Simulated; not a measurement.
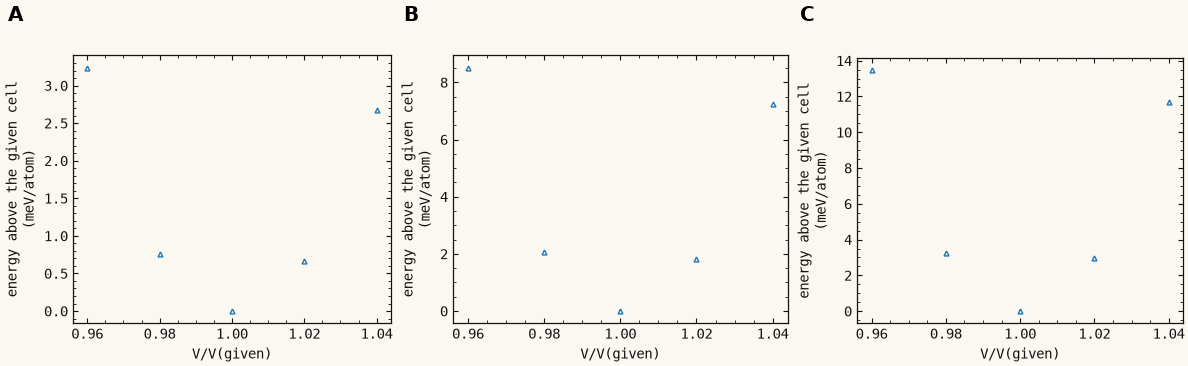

Each panel shows the energy above the given cell against V/V(given) for one of these solids: AgB₂, P6/mmm (No. 191), 10.3 Å³/atom; HfB₂, P6/mmm (No. 191), 9.7 Å³/atom; KF, Fm-3m (No. 225), 19.5 Å³/atom.

How it was computed, with an electronic-structure code: plane-wave density functional theory, PAW datasets, Gaussian smearing 0.05 eV: equation of state, the given zero-pressure cell scaled in volume with shape and atoms relaxed (as far as symmetry leaves them free). Level: PBE with D4, no spin polarisation. The state reached is without moments.

> Which panel belongs to which solid?

A is KF (energy above the given cell from 0.00 meV/atom to 3.24 meV/atom); B is AgB₂ (energy above the given cell from 0.00 meV/atom to 8.52 meV/atom); C is HfB₂ (energy above the given cell from 0.00 meV/atom to 13.46 meV/atom).

For HfB₂, limits of the calculation: no spin-orbit coupling, which matters for these elements.

Timing: 15 of the runs behind this (inputs of 2 to 3 atoms) needed 0.45 to 3.4 s of wall time each (median 2.5 s), on 4 threads of Arm Neoverse V1 or Arm Neoverse V2. The hosts were shared with other jobs. The program was a development build.
